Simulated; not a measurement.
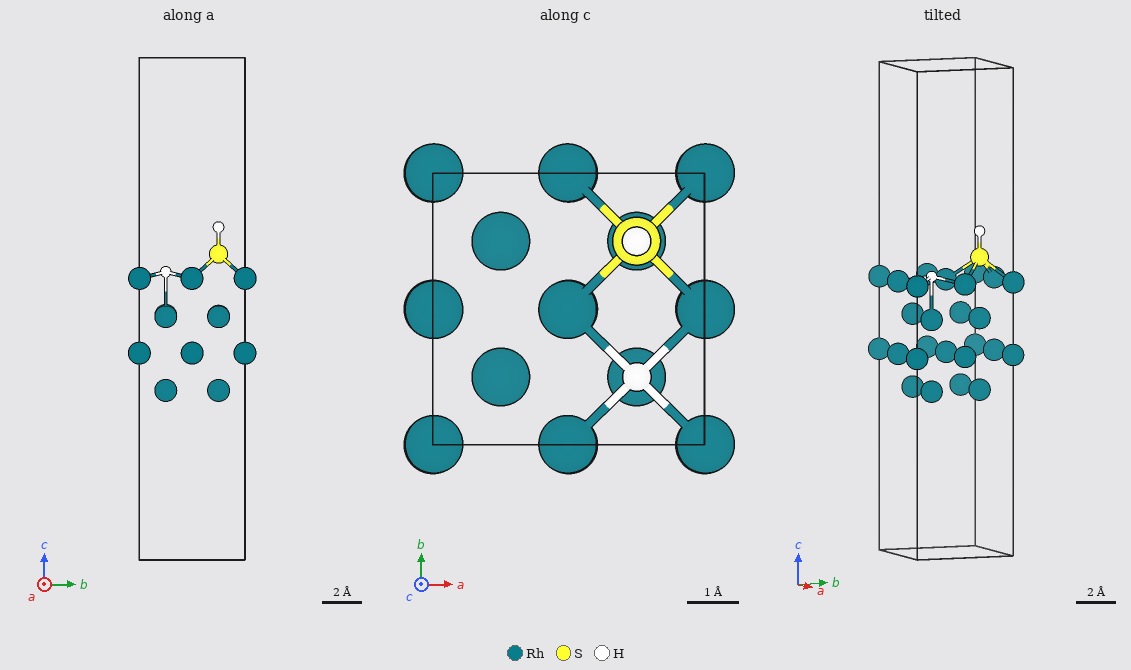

The crystal in a ball-and-stick representation, seen along the a axis, along the c axis and slightly off an axis. The frame is the simulation cell; atoms at its boundary are shown with their periodic copies. Cell: a = 5.416 Å, b = 5.416 Å, c = 25.771 Å, α = 90.00°, β = 90.00°, γ = 90.00°.

Caption:

It has the composition H$_{2}$Rh$_{16}$S. One cell contains 2 H, 16 Rh, 1 S, 19 atoms in all.

Source of the structure: a structure based on an entry of the Crystallography Open Database, from which, or from its relaxed cell, a slab was cut and an adsorbate added. Earlier steps of the study, as a rule a relaxation of our own, may have changed the cell and positions, so they can lie some per cent off the listed ones. It went into a calculation with the program.

Run time: the PBE single point behind this (19 atoms in its input) took 59 s of wall time on 4 threads of Intel Xeon at 2.5 GHz (Skylake/Cascade Lake), with a peak memory of 2.6 GiB. The host was shared with other jobs. The program was a development build.
